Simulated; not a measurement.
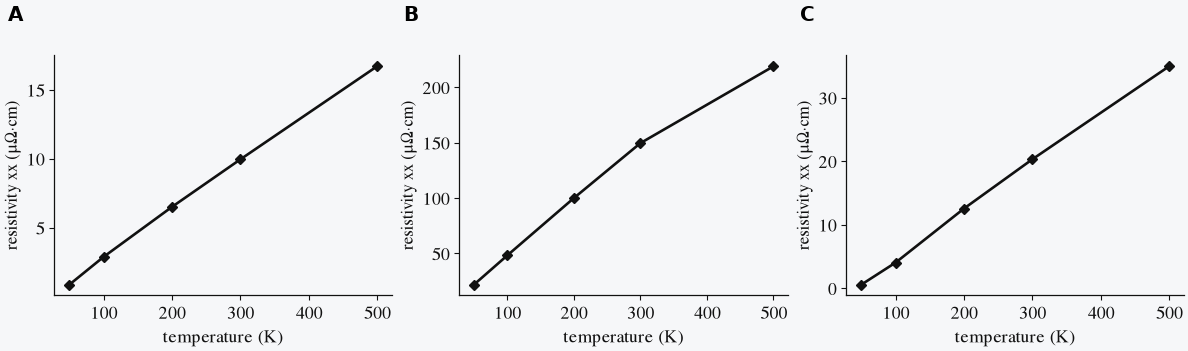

Each panel shows the resistivity xx against temperature for one of these solids: CdTe, Fm-3m (No. 225), 27.0 Å³/atom; SnSb, R-3m (No. 166), 28.2 Å³/atom; YAs, Fm-3m (No. 225), 23.7 Å³/atom.

Method: plane-wave density functional theory, PAW datasets, Methfessel-Paxton smearing 0.2 eV: resistivity and Hall coefficient from the Boltzmann equation with scattering by harmonic phonons alone, displaced supercell. Level: PBEsol, no spin polarisation.

Which panel belongs to which solid?

Answer. A is SnSb (resistivity xx from 0.9 μΩ·cm to 16.7 μΩ·cm); B is CdTe (resistivity xx from 22 μΩ·cm to 219 μΩ·cm); C is YAs (resistivity xx from 0.6 μΩ·cm to 34.9 μΩ·cm).

For CdTe, limits of the calculation: no spin-orbit coupling, which matters for these elements; not converged in the fine mesh; small supercell, couplings not converged in it.

For SnSb, limits of the calculation: no spin-orbit coupling, which matters for these elements; not converged in the fine mesh; small supercell, couplings not converged in it.

For YAs, limits of the calculation: not converged in the fine mesh; small supercell, couplings not converged in it.

Cost: 3 timed runs behind this (PBEsol phonon) took 14 s to 3.7 min of wall time each, on 8 threads of AMD EPYC 9R45 (Zen 5) or Arm Neoverse V1. Launch command: `dft run input.yaml --threads 8 --pin off --max-ram 15360MiB --backend cpu --events-out ev --progress --plain --runs-dir out`. The hosts were shared, and the program was a development build.
